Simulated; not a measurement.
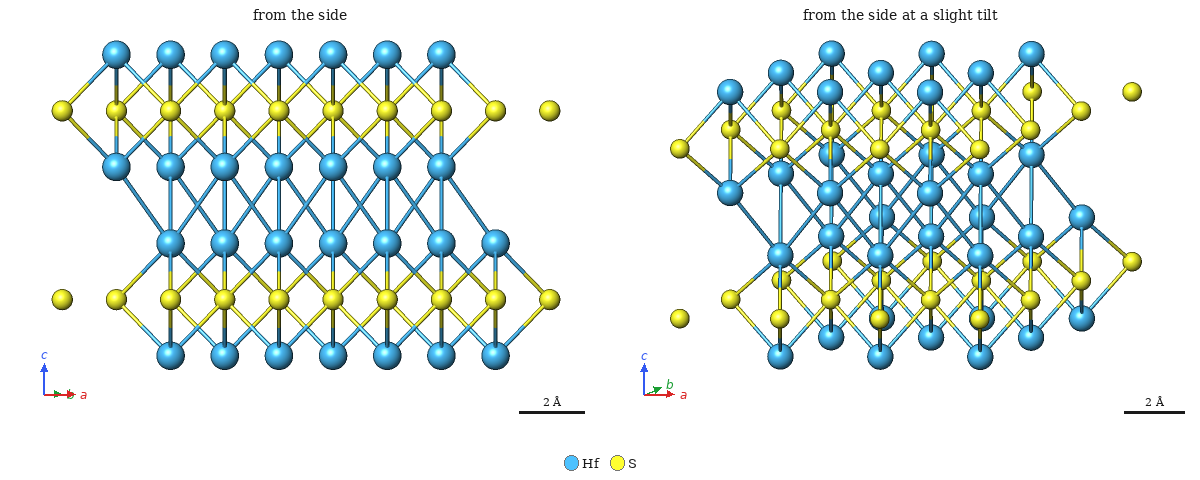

A ball-and-stick picture of a periodic slab, seen from the side and from the side at a slight tilt. The surface normal points up in side views; the vacuum is left out. 3×3 cells are drawn in the plane, with atoms at the edges repeated.

The cell holds 4 Hf, 2 S.

Which elements lie outermost on each side?

Answer. The top face ends in Hf, the bottom face in Hf. The two faces are alike.

Estimate the thickness.

Answer. About 9 Å from the lowest to the highest atom.

What is the stacking of atomic planes, top to bottom?

Answer. Six planes: Hf / S / Hf / Hf / S / Hf.

Starting structure: a structure listed in the Materials Project. The crystal was then opened or pressed together across a cut. It went into a calculation with the program.

At this level of theory the run's own cell isn't at rest (stretched, at -4 GPa), so its distances can differ from those at equilibrium, the more so the softer the solid.

The PBEsol single point behind this (6 atoms in its input) took 23 s on 2 threads of Intel Xeon 6975P-C (Granite Rapids), with a peak memory of 1.1 GiB. The host was shared, and the program was a development build.
